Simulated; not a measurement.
## BN: 5 runs along one coordinate

System: BN (Fmm2, 2 atoms in the cell).
Method: DFT PBE+D3(BJ), scalar-relativistic, plane waves, PAW, no spin polarisation.

The 5 runs differ only in the geometry, by a shift of atoms along one path in a fixed cell. The shift s is measured from run 3: N2 moves along the Cartesian direction (0.00, 0.00, 1.00). The structure derives from a Materials Project entry.

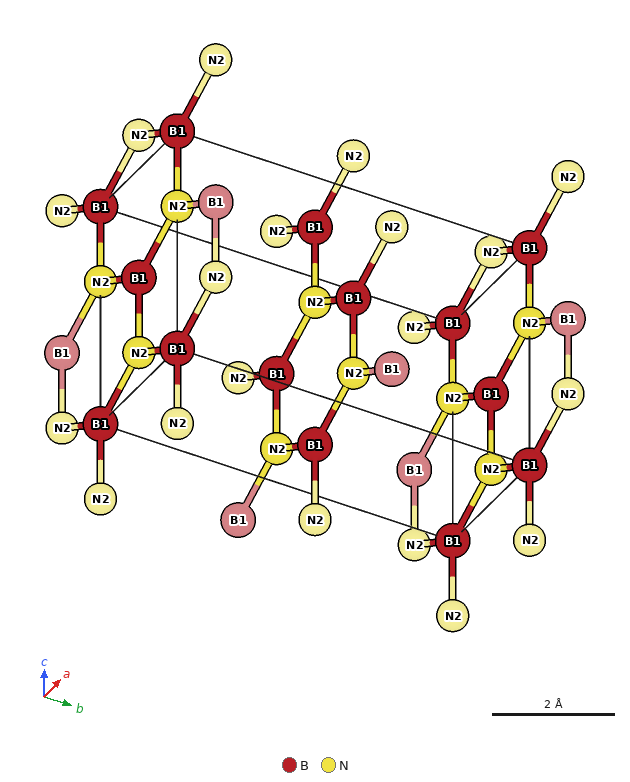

Figure 1. The structure of run 3 (ball-and-stick view of the cell 4 times as large as that of the calculation, set on its symmetry axes, seen at an oblique angle; neighbours outside the cell are drawn fainter; atoms are numbered from 1 in the order of the input).

### Input of run 3
```yaml
crystal:
  lattice:
    - [0.0, 3.3394821895, 2.1688319106]
    - [1.2538424675, 0.0, 2.1688319106]
    - [1.2538424675, 3.3394821895, 0.0]
  atoms:
    - { symbol: B, position: [0.0001068737, 0.0001068737, 0.9998931263] }
    - { symbol: "N", position: [0.6550661741, 0.6550661741, 0.3449338259] }
basis:
  ecutwfc: 420
kpoints:
  mp_grid: { grid: [12, 12, 12] }
hamiltonian:
  xc: pbe
  dispersion: d3bj
scf:
  occupations: { method: gaussian, width: 0.05 }
output:
  forces: true
  stress: true
  eigenvalues: true
```

Command:
```bash
dft run input.yaml --threads 1 --pin off --max-ram 2560MiB --backend cpu --events-out ev --progress --plain --runs-dir out
```

Run 4 differs from it as follows:
```diff
-    - { symbol: "N", position: [0.6550661741, 0.6550661741, 0.3449338259] }
+    - { symbol: "N", position: [0.6781200585, 0.6781200585, 0.3218799415] }
```

### Results, with one run withheld

```tsv
run	shift s of N2 (Å)	free energy per atom, from the lowest run given (meV)	pressure (GPa)	gap on the mesh (eV)	force along the path (eV/Å)
1	−0.1000	172.05	7.08	3.79	4.761
2	−0.0500	68.15	3.33	4.24	3.495
3	0.0000	0.00	0.86	4.02	1.904
4	0.1000	?	?	?	?
5	0.1500	89.88	4.25	2.92	−4.817
```

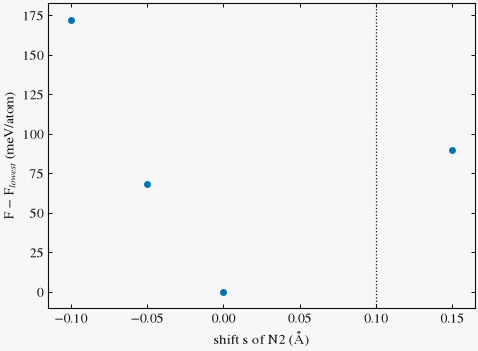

Figure 2. Free energy per atom of the runs given; the dotted line marks run 4.

What should run 4 give?

A quadratic polynomial in the coordinate, fitted to the 4 runs given, misses them by at most 3.31 meV per atom. With x = s − 0.0000, it reads F = 2.2052 − 793.8 x + 9178.8 x² (meV per atom). At run 4 it gives 14.61 meV per atom, and the run itself gives 2.68. The slope of the fit gives a force −dF/ds of −2.084 eV/Å along the path (summed over the atoms that move), and the printed forces give −2.226 eV/Å. The fit has its minimum at s = 0.0432 Å. The gap on the mesh lies between 2.92 eV (run 5) and 4.24 eV (run 2); run 4 has 3.28 eV. These are gaps of this functional on this mesh, which can miss the band edges; they aren't the measured gap.

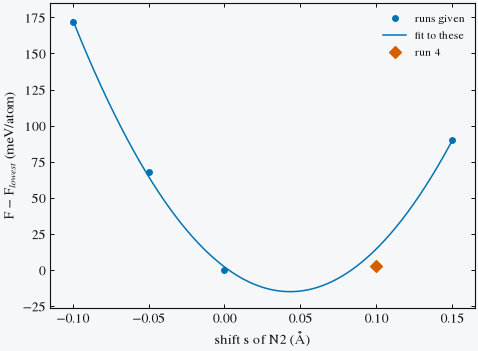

Figure 3. The fit and the withheld run.

### Output, shortened to warnings, some set-up lines, iterations and results (run 4)
```
Basis set: ecut = 420 eV, 353 PW (Γ), exchange–correlation on 54×36×48 points (8 copies of the dense FFT grid, shifted against one another)
Symmetry: 4 space group operations
k-points: 280 of 1728 (time reversal used)
Initial density: superposition of atomic densities (neutral atoms: chi_scale 0, normalization atom), corrected by the library's trained network
[...]
SCF iter   1: F=—  HF=-542.627488 eV  |F-HF|=—  |Δ(HF+E_count)|=         —  Δρ=1.60e-3  dr2=1.55e-4  ethr=1.77e-3  ⟨swp⟩=4.1  Hψ=14671  notcnv=0
SCF iter   2: F=—  HF=-542.628463 eV  |F-HF|=—  |Δ(HF+E_count)|=   9.75e-4  Δρ=8.33e-4  dr2=2.77e-5  ethr=1.94e-6  ⟨swp⟩=2.0  Hψ=5600  notcnv=0
SCF iter   3: F=—  HF=-542.628641 eV  |F-HF|=—  |Δ(HF+E_count)|=   1.78e-4  Δρ=4.03e-4  dr2=6.31e-6  ethr=3.46e-7  ⟨swp⟩=2.2  Hψ=3190  notcnv=0
SCF iter   4: F=—  HF=-542.628695 eV  |F-HF|=—  |Δ(HF+E_count)|=   5.40e-5  Δρ=4.28e-5  dr2=1.64e-7  ethr=7.89e-8  ⟨swp⟩=2.1  Hψ=3351  notcnv=0
SCF iter   5: F=-542.628695 eV  HF=-542.628695 eV  |F-HF|=2.28e-8  |Δ(HF+E_count)|=   1.34e-9  Δρ=1.61e-5  dr2=1.79e-8  ethr=2.05e-9  ⟨swp⟩=2.0  Hψ=3245  notcnv=0
SCF iter   6: F=-542.628695 eV  HF=-542.628695 eV  |F-HF|=3.56e-10  |Δ(HF+E_count)|=   2.65e-8  Δρ=1.50e-6  dr2=2.02e-10  ethr=2.24e-10  ⟨swp⟩=2.1  Hψ=7665  notcnv=0
SCF 1 converged in 6 iterations: F = -542.628695 eV  dr2 = 2.02e-10
SCF converged after 6 iterations
Free energy (F): -542.628695 eV
Harris-Foulkes:  -542.628695 eV  (|F-HF|=3.56e-10)
Internal energy: -542.628695 eV  (E = F + TS)
E sigma→0 (E₀):  -542.628695 eV
Fermi energy:    6.456129 eV
--- Per-component energies (eV) ---
  E_band       = -19.597516
  E_kinetic    = 183.422475
  E_local      = -349.540341  (includes V_loc(G=0)·N_el)
  E_nonlocal   = 57.872745
  E_hartree    = 112.944784
  E_xc         = -92.199428
  E_vxc        = -114.386349  (∫ρ·V_xc dr)
  E_paw        = -206.829628  (= ΣΔE_a)
  E_vpaw       = -22.855656  (= ΣTr[D̂ρ^β])
  E_aug_tail   = 0.000101  (compensation charges beyond the density's cutoff)
  E_ewald      = -248.019376
  E_disp       = -0.280026  (pairwise vdW)
  E_smearing   = -0.000000  (= −TS)
  E_closure    = -0.000000  (closes the sum)
  Σ components = -542.628695   (vs F -542.628695, Δ=0.00e0)
--- Forces (eV/Å), atoms counted from 1 ---
  atom   1  B      0.00000000     0.00000000     2.22597283
  atom   2  N      0.00000000    -0.00000000    -2.22597207
  max |Σ_I F_I| component: 7.63e-7 eV/Å
--- Stress (GPa, compression-positive) ---
       -4.411207       0.000000      -0.000000
        0.000000       0.024551      -0.000000
       -0.000000      -0.000000       7.401763
  P = ⅓ Tr σ = 1.0050 GPa (10.050 kbar)
```

Time and hardware: 5 timed runs behind this (PBE+D3(BJ) single point; inputs of 2 atoms) needed 4.8 to 6 s of wall time each (median 5.6 s), on one thread of Intel Xeon Platinum 8259CL (Skylake/Cascade Lake). The hosts were shared, so the times are rough. The program was a development build.
